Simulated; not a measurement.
The structure in question:

```
Si Ni
1.0
     3.83600    0.00000    0.00000
    -1.91800    3.32207    0.00000
     0.00000    0.00000    4.94800
Si Ni
2 4
Direct
  0.33333 0.66667 0.75000
  0.66667 0.33333 0.25000
  0.00000 0.00000 0.00000
  0.00000 0.00000 0.50000
  0.33333 0.66667 0.25000
  0.66667 0.33333 0.75000
```

Q: Work out the structure from the coordinates.

A: The compound is SiNi2. The atoms follow space group P6_3/mmc (No. 194); the Bravais lattice is primitive hexagonal. Its structure type: Ni₂In type. It has 6 atoms to the cell (2 Si, 4 Ni). The Si atoms are each bonded to eleven Ni at 2.21 to 2.54 Å. Ni takes two kinds of site: 2a with eight Ni and six Si (2.47 to 2.54 Å to Ni, 2.54 Å to Si); 2c with six Ni and five Si (2.54 Å to Ni, 2.21 to 2.47 Å to Si). The bonds build a three-dimensional framework.

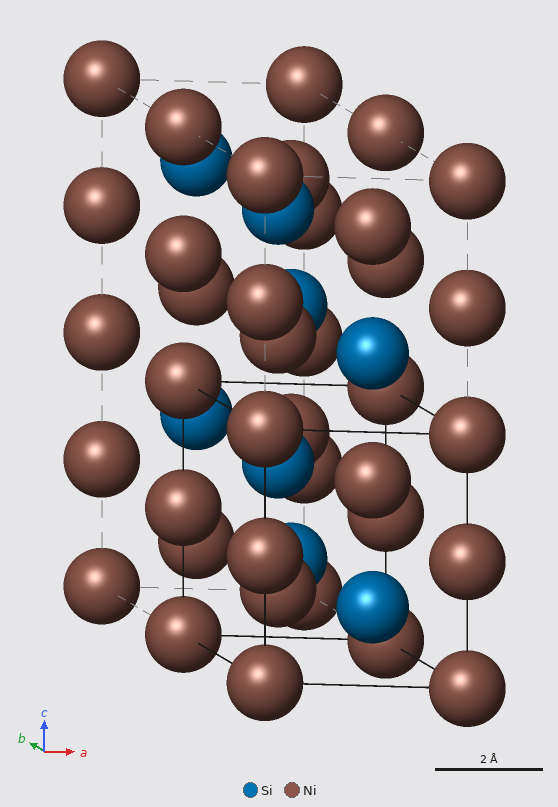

The crystal in a spheres-only representation, seen slightly off an axis. The solid frame is a single conventional unit cell within a 1×2×2 block. Colours: silicon blue, nickel brown.

Its origin is a structure as deposited in the Crystallography Open Database. Earlier steps of the study may have refined or changed the cell and positions. It was the input of a calculation with the program.

At this level of theory the cell isn't at rest (compressed, at 11 GPa), so its distances can differ from those at equilibrium, the more so the softer the solid.

Cost: the PBE single point behind this (6 atoms in its input) needed 28 s on one thread of Arm Neoverse N1, with a peak memory of 0.4 GiB. Launch command: `dft run input.yaml --threads 1 --pin off --max-ram 2560MiB --backend cpu --events-out ev --progress --plain --runs-dir out`. The host was shared, so the time is rough. The program was a development build.
